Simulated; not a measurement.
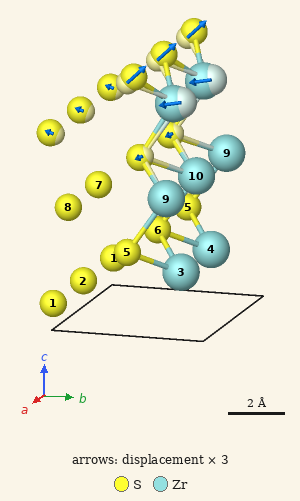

A constrained relaxation of a slab of composition ZrS₂ (cut from the P-3m1 phase). The starting structure is drawn faded, the final one solid; blue arrows show the displacements, 3 times their true length.

A ball-and-stick model of the cell of the calculation, outlined in the plane, without the vacuum (origin shifted), seen slightly off an axis.

Case: clean slab, lower half held. The slab is the (1 0 0) face of ZrS2. 8 atoms are held fixed.

The calculation used DFT PBE+D3(BJ), scalar-relativistic, plane waves, PAW. Settings: plane-wave cutoff 420 eV; k-point mesh 4 × 5 × 1; occupations gaussian; smearing width 0.05 eV; no spin polarisation; dipole correction; atoms relaxed in a fixed cell; force threshold 0.03 eV/Å; at most 70 steps.

> What happened in the run?

The energy falls by 0.679 eV per cell of the calculation in 4 accepted moves (5 points after the start). Largest force component left free by the constraints: 2 eV/Å at the start, 0.016 eV/Å at the end. The line search rejected the trial step at point 3 of the run, counted from 0. The largest moves, 0.33 Å, are those of S atoms. Largest moves by element: S 0.33 Å, Zr 0.29 Å. The cell doesn't change. Near-neighbour distances that change, for instance: S–Zr 2.557 → 2.443 Å, S–Zr 2.557 → 2.624 Å, S–Zr 2.557 → 2.512 Å, S–Zr 2.557 → 2.600 Å. Among the angles between lasting bonds that change: S–Zr–S 180.0° → 162.4°, S–Zr–S 90.6° → 105.6°, Zr–S–Zr 90.6° → 96.1°. Cost: 4.9 min on 4 threads of Intel(R) Xeon(R) Processor @ 2.50GHz (Skylake/Cascade Lake), with other jobs on the host, peak memory 2.4 GiB.
